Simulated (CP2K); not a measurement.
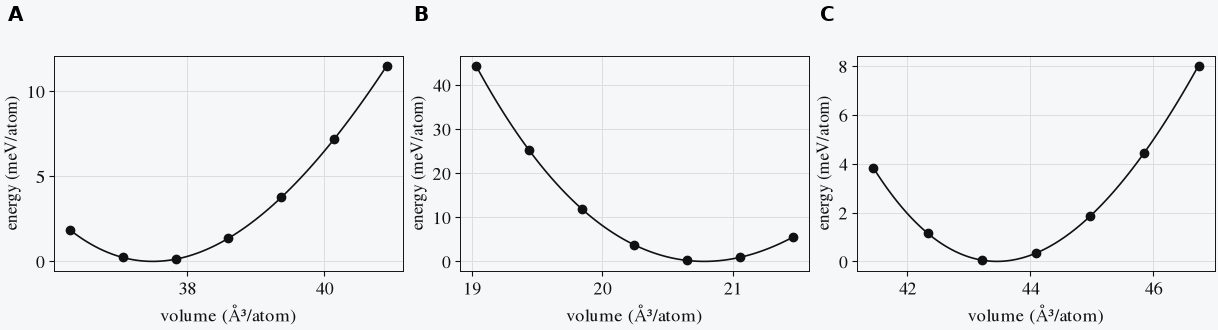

Each panel shows the energy against volume for one of these solids: AlP, F-43m (No. 216); CsAu, Pm-3m (No. 221); KI, Fm-3m (No. 225).

Computed with CP2K 2026.2: DFT in Gaussian orbitals with a plane-wave density, no spin polarisation; energies at scaled volumes of the given cell, shape and fractions fixed, counted from the fit's minimum, third-order Birch-Murnaghan fit. Level: PBEsol.

Question: Which panel belongs to which solid?

Answer: A is CsAu (energy from 0.13 meV/atom to 11.48 meV/atom, V0 37.49 Å³/atom, B0 14.2 GPa); B is AlP (energy from 0.21 meV/atom to 44.37 meV/atom, V0 20.78 Å³/atom, B0 83.4 GPa); C is KI (energy from 0.05 meV/atom to 8.02 meV/atom, V0 43.45 Å³/atom, B0 12 GPa).

For CsAu, limits of the calculation: spin-orbit coupling left out, heavy elements.

Cost: 3 timed runs behind this (PBEsol equation of state; inputs of 2 atoms) took 2.4 to 8.1 min of wall time each, on one thread of AMD EPYC 7R43 (Zen 3) or Intel Xeon 6975P-C (Granite Rapids). The hosts were shared with other jobs, which can slow a run.
